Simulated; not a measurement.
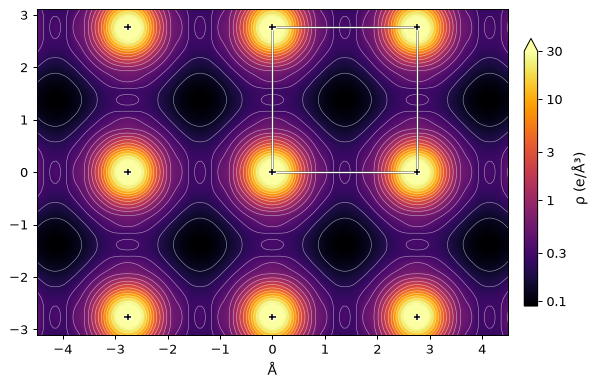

The valence charge density (pseudo) on a plane through atoms (crosses mark nuclei in the plane).

Level of theory: Kohn-Sham DFT of a periodic cell, PBE, built-in PAW.

Candidates:
A. CuO, a = 3.98 Å, b = 4.31 Å, c = 5.16 Å, α = 90.00°, β = 90.00°, γ = 90.00°. Space group Cccm; a cell that goes back to a database of computed crystals (as listed there, or changed since), not necessarily the ambient phase.
B. Ge, a = 2.76 Å, b = 2.76 Å, c = 2.76 Å, α = 90.00°, β = 90.00°, γ = 90.00°. Space group Pm-3m; a generated structure, not necessarily the stable one; computed pressure about −4 GPa in this cell.
C. C, a = 3.50 Å, b = 3.50 Å, c = 1.28 Å, α = 90.00°, β = 90.00°, γ = 90.00°. Space group P4/mmm; a generated structure, not necessarily the stable one.

Which system is this?

Answer. Candidate B: Ge on the (100) plane of the conventional cell, which holds Ge. Ge–Ge (2.76 Å): the density is about 0.32 e/Å³ at the midpoint, with its minimum of 0.27 e/Å³ about 1.2 Å from Ge.

Wall time of the runs: PBE single point (2 runs), 0.88 to 14 s each on 1 to 2 threads; PBE cell relaxation, 11 s on 2 threads. They ran on Arm Neoverse V1 or Intel Xeon at 2.3 GHz. The times give a sense of scale, and aren't a controlled comparison. The hosts were shared, and the program was a development build.
